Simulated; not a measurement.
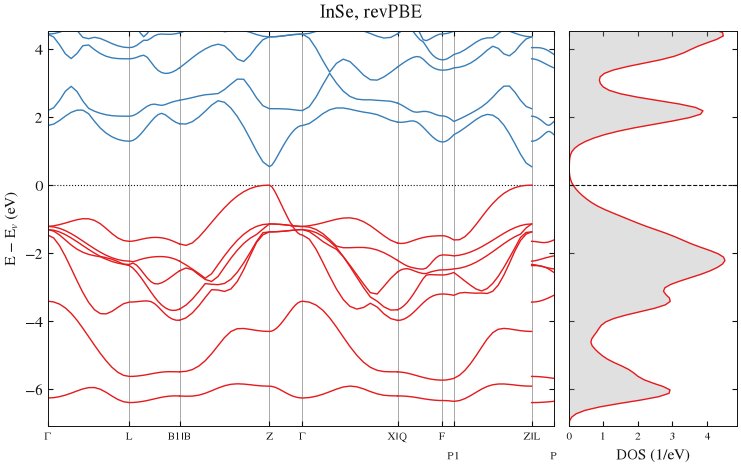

Band structure and density of states. Energies are counted from the top of the valence band. The DOS curve is built from the levels of the k mesh with Gaussians 0.55 eV wide, which also blur the band edges; ripples of that width can come from the mesh.

> What lattice type does the k path imply?

A rhombohedral lattice: the path Γ–L–B1|B–Z–Γ–X|Q–F–P1–Z|L–P runs through the special points of its Brillouin zone.

Input of the run:

```yaml
crystal:
  lattice:
    - [2.0, 1.1547005384, 8.44]
    - [-2.0, 1.1547005384, 8.44]
    - [0.0, -2.3094010768, 8.44]
  atoms:
    - { symbol: In, position: [0.8886, 0.8886, 0.8886] }
    - { symbol: In, position: [0.0, 0.0, 0.0] }
    - { symbol: Se, position: [0.1719, 0.1719, 0.1719] }
    - { symbol: Se, position: [0.3835, 0.3835, 0.3835] }
hamiltonian:
  xc: revpbe
  pseudopotentials: { kind: paw }
kpoints:
  mp_grid: { grid: [8, 8, 8] }
  band_path:
    path:
      - [[0.0, 0.0, 0.0], [0.5, 0.0, 0.0], [0.5, 0.1791451724, -0.1791451724]]
      - [[0.8208548276, 0.5, 0.1791451724], [0.5, 0.5, 0.5], [0.0, 0.0, 0.0], [0.3395725862, 0.0, -0.3395725862]]
      - [[0.6604274138, 0.3395725862, 0.0], [0.5, 0.5, 0.0], [0.6604274138, 0.6604274138, 0.1791451724], [0.5, 0.5, 0.5]]
      - [[0.5, 0.0, 0.0], [0.8208548276, 0.3395725862, 0.3395725862]]
    npoints: 14
scf:
  occupations: { method: fermi_dirac, width: 0.05 }
  n_extra_bands: 10
output:
  forces: true
  stress: true
  eigenvalues: true
  fatbands: true
```

System: InSe, space group R3m, 4 atoms in the primitive cell.

revPBE, built-in PAW, no spin polarisation, no spin-orbit coupling, 8×8×8 k mesh, 420 eV cutoff.

> Is there a gap? Give its size, its kind and where the band edges lie.

The bands leave a gap. The gap along this path is 0.54 eV and direct: both edges lie at Z.

> Where is the tallest peak of the filled states in the window?

Within the window shown, the tallest peak of the filled states lies 2.2 eV under the valence-band top, at about 4.5 states per eV and cell.

Spin-orbit coupling is left out, which matters for In and Se. The PAW data sets were made with another functional. LDA, GGA and most meta-GGA functionals understate gaps. The cell is at 4 GPa in this functional. In reduced coordinates of the cell that was run, L is (0.5, 0, 0), B1 is (0.5, 0.179, −0.179), B is (0.821, 0.5, 0.179), Z is (0.5, 0.5, 0.5), X is (0.34, 0, −0.34), Q is (0.66, 0.34, 0), F is (0.5, 0.5, 0), P1 is (0.66, 0.66, 0.179) and P is (0.821, 0.34, 0.34).

The revPBE band structure behind this (4 atoms in its input) needed 63 s of wall time on 2 threads of Intel Xeon at 2.5 GHz (Skylake/Cascade Lake). Launch command: `dft run input.yaml --threads 2 --pin off --max-ram 5632MiB --backend cpu --events-out ev --progress --plain --runs-dir out`. The host was shared, and the program was a development build.
